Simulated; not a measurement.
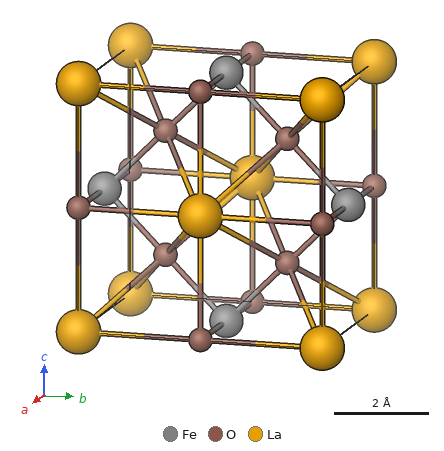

Ball-and-stick drawing of the structure, looking slightly off an axis. One cell (the run's own, in a reduced setting) is framed, with atoms on its boundary repeated.

```
CELL_PARAMETERS angstrom
0.00000 0.00000 -3.86457
-3.86457 -3.86457 0.00000
-3.86457 3.86457 0.00000
ATOMIC_POSITIONS crystal
Fe 0.50000 0.00000 0.50000
Fe 0.50000 0.50000 0.00000
O 0.00000 0.00000 0.50000
O 0.00000 0.50000 0.00000
O 0.50000 0.75000 0.25000
O 0.50000 0.25000 0.75000
O 0.50000 0.75000 0.75000
O 0.50000 0.25000 0.25000
La 0.00000 0.00000 0.00000
La 0.00000 0.50000 0.50000
```

Calculation details: DFT, PAW plane waves, PBE+U; 420 eV cutoff, k-points about 0.33 Å⁻¹ apart, tetrahedron occupations, U_eff = 4.38 eV on Fe d, collinear spins.

### How large are the site moments, and how do they order?

In the lowest state found: antiferromagnetic (within this cell). Site moments: 1 Fe +3.8 μB and 1 Fe −3.8 μB. The net spin moment of the whole cell is 0.0 μB.

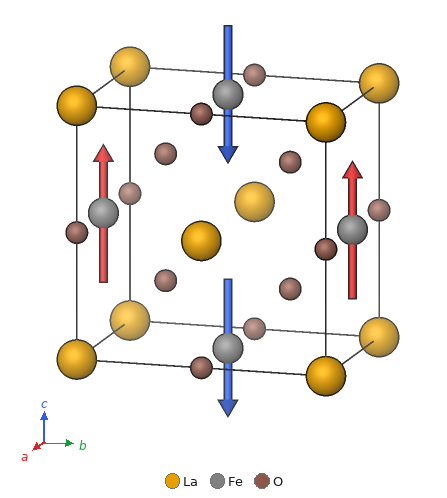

Arrows are the site magnetic moments above 0.25 μB (those induced on non-metal atoms are left out); longer means larger, and red and blue are up and down (without spin-orbit coupling the axis itself is arbitrary).

About the cell: it is a structure as deposited in the Crystallography Open Database, scaled to 98.0 % of the listed volume, and it is unrelaxed. It was run through an electronic-structure code as a DFT input.

The run behind this (10 atoms in its input) needed 78 s of wall time on 2 threads (processor not recorded). The program was a development build.
